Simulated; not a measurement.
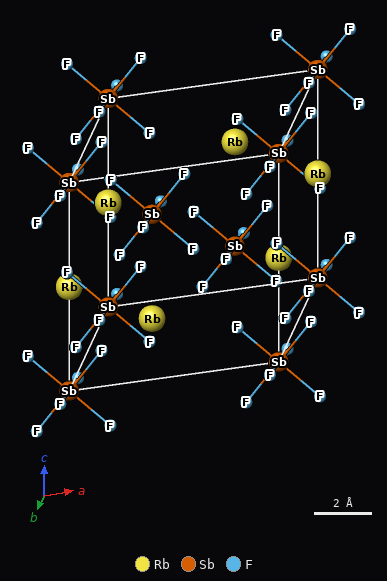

Phonons of crystalline RbSbF6, at the zone centre. The picture is a ball-and-stick view of the conventional cell (3 times the calculation's cell), seen from a free direction. Lengths and directions refer to the drawn axes. Only the shorter bonds are drawn.

Method: DFT PBE, scalar-relativistic, plane waves, PAW. Settings: plane-wave cutoff 420 eV; k-point mesh 6 × 6 × 6; occupations gaussian; smearing width 0.05 eV; no spin polarisation.

Frequencies are those without the non-analytic (LO–TO) term.

Q: Which optical modes does it have, at what frequencies, and is it stable there?

A: The calculation's cell holds 8 atoms, so there are 21 optical modes, in 14 levels. The optical modes span 3A_g + 4E_u + 3E_g + 4A_u. No level is unstable.

```tsv
level	symmetry	frequency (cm⁻¹)	activity
1	A_g	28	Raman-active
2	E_u	52	infrared-active
3	E_g	56	Raman-active
4	A_u	58	infrared-active
5	A_u	170	infrared-active
6	E_u	171	infrared-active
7	E_u	248	infrared-active
8	A_g	254	Raman-active
9	E_g	262	Raman-active
10	A_u	267	infrared-active
11	E_g	525	Raman-active
12	A_g	586	Raman-active
13	E_u	594	infrared-active
14	A_u	595	infrared-active
```

The modes drawn as arrows (one member of each degenerate set), 6 of the levels:

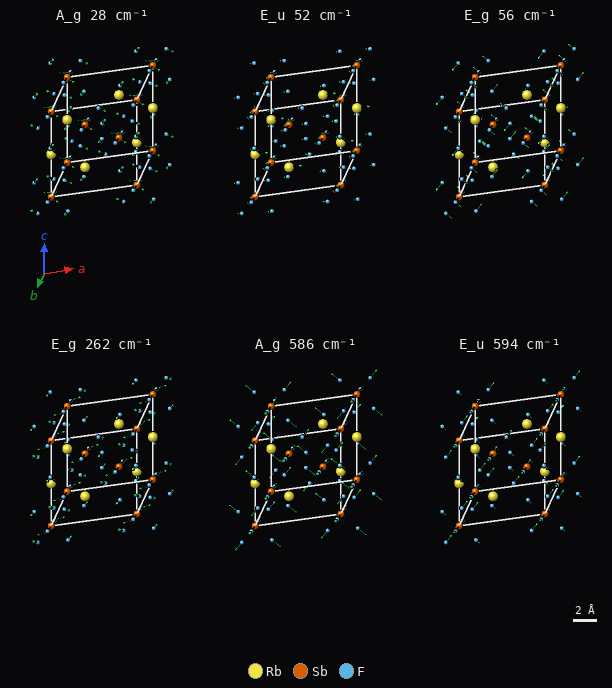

Cost: the PBE phonon run behind this took 4.2 min of wall time on 2 threads of AMD EPYC 7R43 (Zen 3), with a peak memory of 0.84 GiB. The command was `dft run input.yaml --threads 2 --pin off --max-ram 5120MiB --backend cpu --events-out ev --progress --plain --runs-dir out`. The host was shared, so the time is rough. The program was a development build.
